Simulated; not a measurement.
# Two runs on Ga$_{2}$Os

System: Ga$_{2}$Os (6 atoms in the cell).
Method of run 1: DFT with PBE, PAW plane waves, no spin polarisation.

The structure derives from an entry of the Crystallography Open Database. Text and figures count atoms from 1; the logs count them from 0 in places.

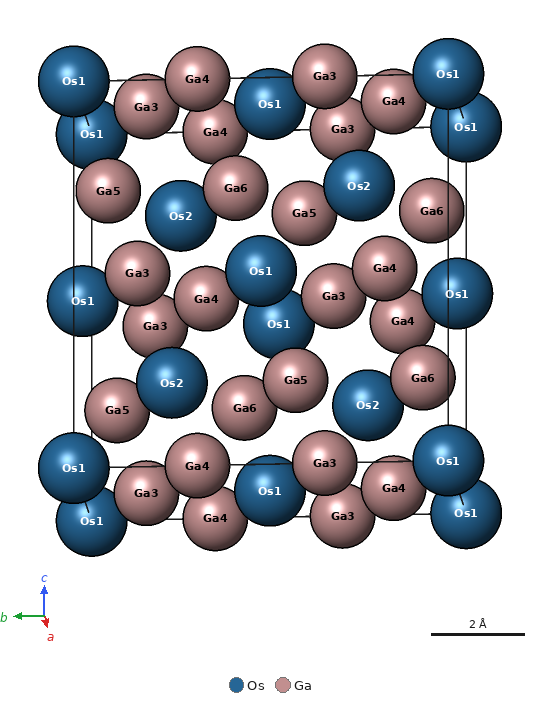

**Figure 1.** The structure as given in the input (spheres-only view of the cell 4 times as large as that of the calculation, set on its symmetry axes, seen at an oblique angle; atoms are numbered from 1 in the order of the input).

**Input file, run 1**
```yaml
crystal:
  lattice:
    - [0.0, 2.34665291, 4.33041625]
    - [4.08040365, 0.0, 4.33041625]
    - [4.08040365, 2.34665291, 0.0]
  atoms:
    - { symbol: Os, position: [0.0, 0.0, 0.0] }
    - { symbol: Os, position: [0.25, 0.25, 0.25] }
    - { symbol: Ga, position: [0.67, 0.33, 0.33] }
    - { symbol: Ga, position: [0.33, 0.67, 0.67] }
    - { symbol: Ga, position: [0.58, 0.92, 0.92] }
    - { symbol: Ga, position: [0.92, 0.58, 0.58] }
  symmetry: { tolerance: 0.0003 }
kpoints:
  mp_grid: { grid: [5, 5, 5], shift: [0, 0, 0] }
magnetization:
  spin_polarized: false
scf:
  occupations: { method: methfessel_paxton, width: 0.0848 }
hamiltonian:
  pseudopotentials: { kind: paw }
  xc: pbe
basis:
  ecutwfc: 420
output:
  forces: true
  stress: true
  eigenvalues: true
```

Launched with:
```bash
dft run input.yaml --threads 1 --pin off --max-ram 2560MiB --backend cpu --events-out ev --progress --plain --runs-dir out
```

Hardware: 1 thread of Arm Neoverse V1, 24 GiB of memory available, shared host.

**Output, shortened to warnings, some set-up lines, iterations and results (run 1)**
```
Basis set: ecut = 420 eV, 1609 PW (Γ), exchange–correlation on 72×80×64 points (8 copies of the dense FFT grid, shifted against one another)
Symmetry: 8 space group operations
k-points: 27 of 125
Initial density: superposition of atomic densities (neutral atoms: chi_scale 0, normalization atom), corrected by the library's trained network
[...]
SCF iter   1: F=—  HF=-37901.888599 eV  |F-HF|=—  |Δ(HF+E_count)|=         —  Δρ=2.94e-3  dr2=2.33e-3  ethr=1.77e-3  ⟨swp⟩=6.4  Hψ=4751  notcnv=0  defer=3
SCF iter   2: F=—  HF=-37901.890817 eV  |F-HF|=—  |Δ(HF+E_count)|=   2.22e-3  S|Δr|=    0.00e0  Δρ=1.72e-3  dr2=7.64e-4  ethr=2.78e-6  ⟨swp⟩=2.2  Hψ=2532  notcnv=0  defer=8
SCF iter   3: F=—  HF=-37901.891632 eV  |F-HF|=—  |Δ(HF+E_count)|=   8.16e-4  S|Δr|=    0.00e0  Δρ=3.10e-4  dr2=3.89e-5  ethr=9.10e-7  ⟨swp⟩=2.0  Hψ=2224  notcnv=0
SCF iter   4: F=—  HF=-37901.891593 eV  |F-HF|=—  |Δ(HF+E_count)|=   3.98e-5  S|Δr|=    0.00e0  Δρ=8.98e-5  dr2=2.75e-6  ethr=4.63e-8  ⟨swp⟩=2.0  Hψ=2164  notcnv=0
SCF iter   5: F=—  HF=-37901.891593 eV  |F-HF|=—  |Δ(HF+E_count)|=   8.66e-7  S|Δr|=    0.00e0  Δρ=2.61e-5  dr2=2.04e-7  ethr=3.28e-9  ⟨swp⟩=2.1  Hψ=1724  notcnv=0
SCF iter   6: F=-37901.891594 eV  HF=-37901.891594 eV  |F-HF|=1.02e-10  |Δ(HF+E_count)|=   1.92e-7  S|Δr|=    0.00e0  Δρ=3.45e-6  dr2=5.50e-9  ethr=1.19e-10  ⟨swp⟩=6.6  …
SCF 1 converged in 6 iterations: F = -37901.891594 eV  dr2 = 5.50e-9
SCF converged after 6 iterations
Stability not checked: this state was not tested for a lower state beside it, because cold or Methfessel-Paxton smearing, or corrected tetrahedra, fill the levels in a way that the test cannot read (fill_not_monotonic; see scf.lower_state_search)
Free energy (F): -37901.891594 eV
Harris-Foulkes:  -37901.891594 eV  (|F-HF|=1.02e-10)
Internal energy: -37901.891594 eV  (E = F + TS)
E sigma→0 (E₀):  -37901.891594 eV
Fermi energy:    18.413013 eV
Step filling:    the computed levels leave a gap of 0.7337 eV = 8.7 smearing widths at the electron count; against every level under it full and every level over it empty, smearing changes F+E_penalty+E_count by +7.61e-9 meV and its σ→0 estimate by -6.53e-8 meV
--- Per-component energies (eV) ---
  E_band       = -78.912920
  E_kinetic    = 1605.046791
  E_local      = -7864.819545  (includes V_loc(G=0)·N_el)
  E_nonlocal   = 1694.691996
  E_hartree    = 3680.346655
  E_xc         = -816.820660
  E_vxc        = -809.734313  (∫ρ·V_xc dr)
  E_paw        = -25979.787583  (= ΣΔE_a)
  E_vpaw       = -2064.789516  (= ΣTr[D̂ρ^β])
  E_aug_tail   = -0.000607  (compensation charges beyond the density's cutoff)
  E_ewald      = -10220.548640
  E_smearing   = 0.000000  (= −TS)
  E_closure    = -0.000000  (closes the sum)
  Σ components = -37901.891594   (vs F -37901.891594, Δ=0.00e0)
--- Forces (eV/Å), atoms counted from 1 ---
  atom   1  Os     0.00000000     0.00000000     0.00000000
  atom   2  Os     0.00000000     0.00000000     0.00000000
  atom   3  Ga     0.26078040     0.00000000     0.00000000
  atom   4  Ga    -0.26078040     0.00000000     0.00000000
  atom   5  Ga    -0.26078040     0.00000000     0.00000000
  atom   6  Ga     0.26078040     0.00000000     0.00000000
  max |Σ_I F_I| component: 0.00e0 eV/Å
--- Stress (GPa, compression-positive) ---
       10.055973       0.000000       0.000000
        0.000000      11.117072       0.000000
        0.000000       0.000000      11.407267
  P = ⅓ Tr σ = 10.8601 GPa (108.601 kbar)
```

For run 2 the input was changed thus:
```diff
-  mp_grid: { grid: [5, 5, 5], shift: [0, 0, 0] }
+  mp_grid: { grid: [2, 2, 2], shift: [0, 0, 0] }
-  occupations: { method: methfessel_paxton, width: 0.0848 }
+  occupations: { method: methfessel_paxton, width: 0.3 }
+  write_density: true
+  write_potential: true
+  elf: true
+  volumetric_format: npy
```

Predict how the results change.

The energy of run 2 (smearing taken to zero) is 5.0 meV per atom lower, the joint effect of these numerical settings. The pressure goes from 10.86 to 11.52 GPa. The number of SCF iterations is the same. The irreducible k-points go from 27 to 5. On the same kind of shared host run 2 took about 0.37 times as long.

**Output, shortened to warnings, some set-up lines, iterations and results (run 2)**
```
Basis set: ecut = 420 eV, 1609 PW (Γ), exchange–correlation on 72×80×64 points (8 copies of the dense FFT grid, shifted against one another)
Symmetry: 8 space group operations
k-points: 5 of 8
Initial density: superposition of atomic densities (neutral atoms: chi_scale 0, normalization atom), corrected by the library's trained network
[...]
SCF iter   1: F=—  HF=-37901.918018 eV  |F-HF|=—  |Δ(HF+E_count)|=         —  Δρ=5.86e-3  dr2=1.11e-2  ethr=1.77e-3  ⟨swp⟩=6.0  Hψ=861  notcnv=0
SCF iter   2: F=—  HF=-37901.916658 eV  |F-HF|=—  |Δ(HF+E_count)|=   1.36e-3  S|Δr|=    0.00e0  Δρ=3.07e-3  dr2=3.01e-3  ethr=1.32e-5  ⟨swp⟩=1.8  Hψ=353  notcnv=0
SCF iter   3: F=—  HF=-37901.916669 eV  |F-HF|=—  |Δ(HF+E_count)|=   1.15e-5  S|Δr|=    0.00e0  Δρ=5.16e-4  dr2=1.45e-4  ethr=3.59e-6  ⟨swp⟩=2.0  Hψ=450  notcnv=0
SCF iter   4: F=—  HF=-37901.916533 eV  |F-HF|=—  |Δ(HF+E_count)|=   1.36e-4  S|Δr|=    0.00e0  Δρ=2.52e-4  dr2=2.31e-5  ethr=1.73e-7  ⟨swp⟩=2.0  Hψ=393  notcnv=0
SCF iter   5: F=—  HF=-37901.916537 eV  |F-HF|=—  |Δ(HF+E_count)|=   4.78e-6  S|Δr|=    0.00e0  Δρ=2.56e-5  dr2=2.78e-7  ethr=2.75e-8  ⟨swp⟩=2.0  Hψ=294  notcnv=0
SCF iter   6: F=-37901.916537 eV  HF=-37901.916537 eV  |F-HF|=2.00e-9  |Δ(HF+E_count)|=   1.26e-7  S|Δr|=    0.00e0  Δρ=4.86e-6  dr2=8.91e-9  ethr=1.19e-10  ⟨swp⟩=12.0  …
SCF 1 converged in 6 iterations: F = -37901.916537 eV  dr2 = 8.91e-9
SCF converged after 6 iterations
Stability not checked: this state was not tested for a lower state beside it, because cold or Methfessel-Paxton smearing, or corrected tetrahedra, fill the levels in a way that the test cannot read (fill_not_monotonic; see scf.lower_state_search)
Free energy (F): -37901.916537 eV
Harris-Foulkes:  -37901.916537 eV  (|F-HF|=2.00e-9)
Internal energy: -37901.937957 eV  (E = F + TS)
E sigma→0 (E₀):  -37901.921892 eV
Entropy (-TS):   0.021420 eV (3.570 meV/atom)
Fermi energy:    18.538635 eV
Step filling:    the computed levels leave a gap of 0.7228 eV = 2.4 smearing widths at the electron count; against every level under it full and every level over it empty, smearing changes F+E_penalty+E_count by +11.174 meV and its σ→0 estimate by +5.819 meV
--- Per-component energies (eV) ---
  E_band       = -78.454513
  E_kinetic    = 1605.338011
  E_local      = -7864.660248  (includes V_loc(G=0)·N_el)
  E_nonlocal   = 1693.735955
  E_hartree    = 3679.907460
  E_xc         = -817.228648
  E_vxc        = -810.180930  (∫ρ·V_xc dr)
  E_paw        = -25978.481241  (= ΣΔE_a)
  E_vpaw       = -2062.498107  (= ΣTr[D̂ρ^β])
  E_aug_tail   = -0.000607  (compensation charges beyond the density's cutoff)
  E_ewald      = -10220.548640
  E_smearing   = 0.021420  (= −TS)
  E_closure    = 0.000000  (closes the sum)
  Σ components = -37901.916537   (vs F -37901.916537, Δ=0.00e0)
--- Forces (eV/Å), atoms counted from 1 ---
  atom   1  Os     0.00000000     0.00000000     0.00000000
  atom   2  Os     0.00000000     0.00000000     0.00000000
  atom   3  Ga     0.24577521     0.00000000     0.00000000
  atom   4  Ga    -0.24577521     0.00000000     0.00000000
  atom   5  Ga    -0.24577521    -0.00000000     0.00000000
  atom   6  Ga     0.24577521     0.00000000     0.00000000
  max |Σ_I F_I| component: 2.78e-17 eV/Å
--- Stress (GPa, compression-positive) ---
        9.963291       0.000000       0.000000
        0.000000      10.080348       0.000000
        0.000000       0.000000      14.512818
  P = ⅓ Tr σ = 11.5188 GPa (115.188 kbar)
```

**The two runs side by side**

| quantity | run 1 | run 2 |
| --- | --- | --- |
| outcome | converged | converged |
| free energy per atom (eV) | −6316.9819 | −6316.9861 |
| energy per atom, smearing taken to zero (eV) | −6316.9819 | −6316.9870 |
| pressure (GPa) | 10.86 | 11.52 |
| largest force (eV/Å) | 0.261 | 0.246 |
| SCF iterations | 6 | 6 |
| irreducible k-points | 27 | 5 |
| plane waves at Γ | 1609 | 1609 |
| wall time (shared host) | 6.8 s | 2.5 s |

For both runs: Spin–orbit coupling is left out, which matters for Os. For run 1: The cell is under a pressure of 10.9 GPa at this level, so it is not at its volume of zero pressure. For run 2: These settings are looser than, or depart from, a standard set-up, so the numbers are not reference values for this system.
